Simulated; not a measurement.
System: Na2CrO4.

Input

```
crystal:
  lattice:
    - [2.9111657476, -4.5616505519, 0.0]
    - [2.9111657476, 4.5616505519, 0.0]
    - [0.0, 0.0, 7.07400946]
  atoms:
    - { symbol: Na, position: [0.18605633, 0.81394367, 0.25] }
    - { symbol: Na, position: [0.81394367, 0.18605633, 0.75] }
    - { symbol: Na, position: [0.5, 0.5, 0.0] }
    - { symbol: Na, position: [0.5, 0.5, 0.5] }
    - { symbol: Cr, position: [0.85419536, 0.14580464, 0.25] }
    - { symbol: Cr, position: [0.14580464, 0.85419536, 0.75] }
    - { symbol: O, position: [0.25023883, 0.74976117, 0.56180222] }
    - { symbol: O, position: [0.74976117, 0.25023883, 0.06180222] }
    - { symbol: O, position: [0.74976117, 0.25023883, 0.43819778] }
    - { symbol: O, position: [0.25023883, 0.74976117, 0.93819778] }
    - { symbol: O, position: [0.19140066, 0.27081862, 0.25] }
    - { symbol: O, position: [0.80859934, 0.72918138, 0.75] }
    - { symbol: O, position: [0.72918138, 0.80859934, 0.25] }
    - { symbol: O, position: [0.27081862, 0.19140066, 0.75] }
kpoints:
  mp_grid: { grid: [4, 4, 3] }
scf:
  occupations: { method: fermi_dirac, width: 0.02 }
hamiltonian:
  xc: pbe
  pseudopotentials: { kind: paw }
output:
  forces: true
  stress: true
  populations: true
  efg:
    quadrupole_moments_barn: { Na: 0.104, Cr: -0.15, O: -0.02558 }
    contact_densities: true
  write_density: true
  write_potential: true
  elf: true
  volumetric_format: npy
```

Launched as:

```sh
dft run input.yaml --threads 1 --pin off --max-ram 2560MiB --backend cpu --events-out ev --progress --plain --runs-dir out
```

Below, planes, directions and counts refer to the conventional cell (a = 5.82 Å, b = 9.12 Å, c = 7.07 Å, α = 90.00°, β = 90.00°, γ = 90.00°).

Space group Cmcm; a cell that goes back to a database of computed crystals (as listed there, or changed since), not necessarily the ambient phase; computed pressure about 3 GPa in this cell; computed without spin polarisation.

All numbers below come from an electronic-structure code, DFT, PBE, plane-wave PAW, default files, scalar-relativistic.

**What will maps of the valence pseudo-density and electron localisation function show?**

Cr–O (1.64 Å): ρ at the midpoint is about 1.7 e/Å³; the ELF peaks at about 0.75 in the valence shell of O, 0.5 Å from its nucleus, and is about 0.35 at the midpoint.
Na–O (2.28 Å): the density is about 0.18 e/Å³ at the midpoint; the ELF peaks at about 0.85 in the valence shell of O, 0.7 Å from its nucleus, and is about 0.15 at the midpoint; a largely ionic contact.

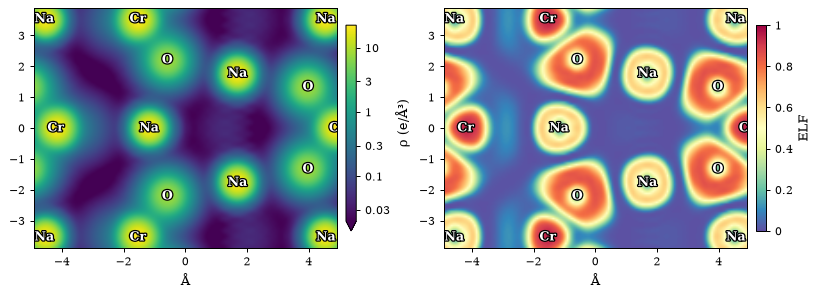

Computed valence pseudo-density and electron localisation function on the (100) plane of the conventional cell, in this order. 

The density is the valence pseudo-density of a PAW calculation; it isn't the true density close to the nuclei.

The run behind this (14 atoms in its input) took 16 s on one thread of Arm Neoverse V1. The host was shared, so the time is rough. The program was a development build.
